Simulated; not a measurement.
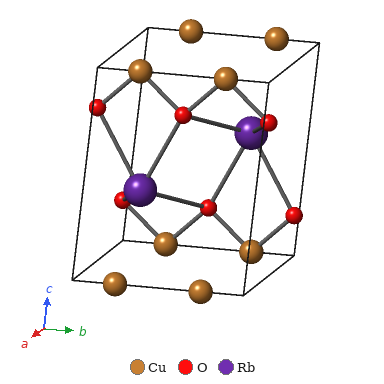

Crystal structure, ball-and-stick style, seen slightly off an axis. The cell (the run's own, in a reduced setting) is drawn as a box.

```xyz
8
Lattice="4.8385 0.0000 0.0000 0.0000 0.0000 5.4965 -2.4193 -6.0836 0.0000" Properties=species:S:1:pos:R:3 pbc="T T T"
Cu    0.0000    0.0000    1.3741
Cu    0.0000    0.0000    4.1223
O     2.4193   -4.8182    0.0000
O     0.0000   -1.2654    2.7482
O     0.0000   -1.2654    0.0000
O     2.4193   -4.8182    2.7482
Rb    2.4193   -2.3361    1.3741
Rb    0.0000   -3.7475    4.1223
```

Run with DFT, PAW plane waves, r2SCAN+U and these settings: an energy cutoff of 500 eV, k-points about 0.35 Å⁻¹ apart, Fermi-Dirac smearing of 0.035 eV, U_eff = 1.27 eV on Cu d, collinear spins.

How charged are the atoms, by the Bader scheme?

Rb +0.87 e; Cu +1.18 e; O -1.03 e.

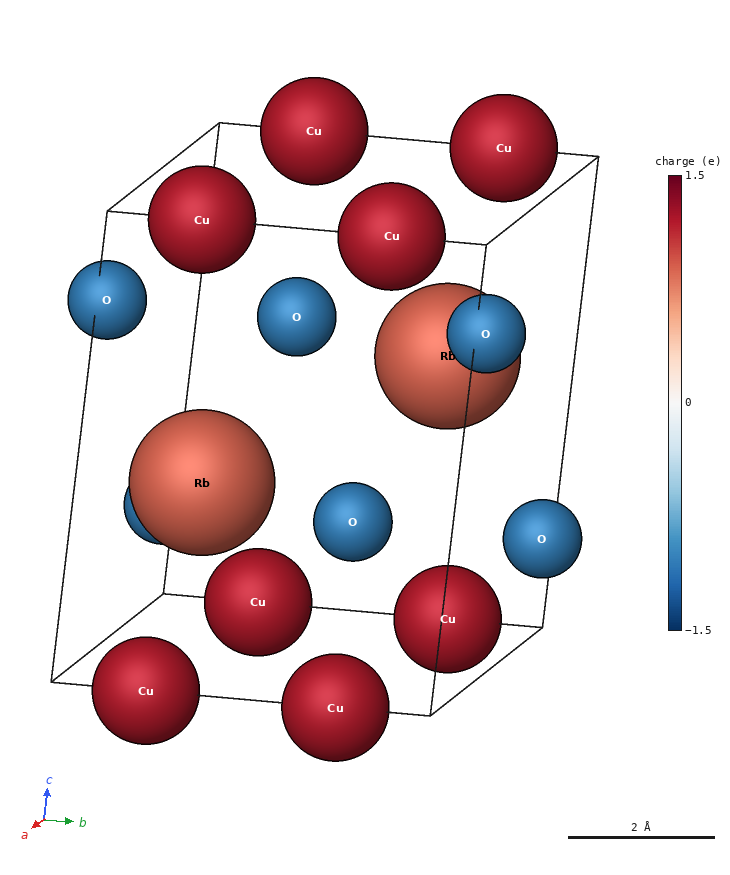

The atoms coloured by those charges.

The picture shows a structure as deposited in the Crystallography Open Database, scaled to 103.7 % of the listed volume; the geometry isn't optimised. A calculation with the program used it as input.

At this level of theory the cell isn't at rest (stretched, at -4 GPa and force components up to 1.0 eV/Å), so its distances can differ from those at equilibrium, the more so the softer the solid.

The run behind this (8 atoms in its input) took 70 s (wall time) on one thread (processor not recorded). The program was a development build.
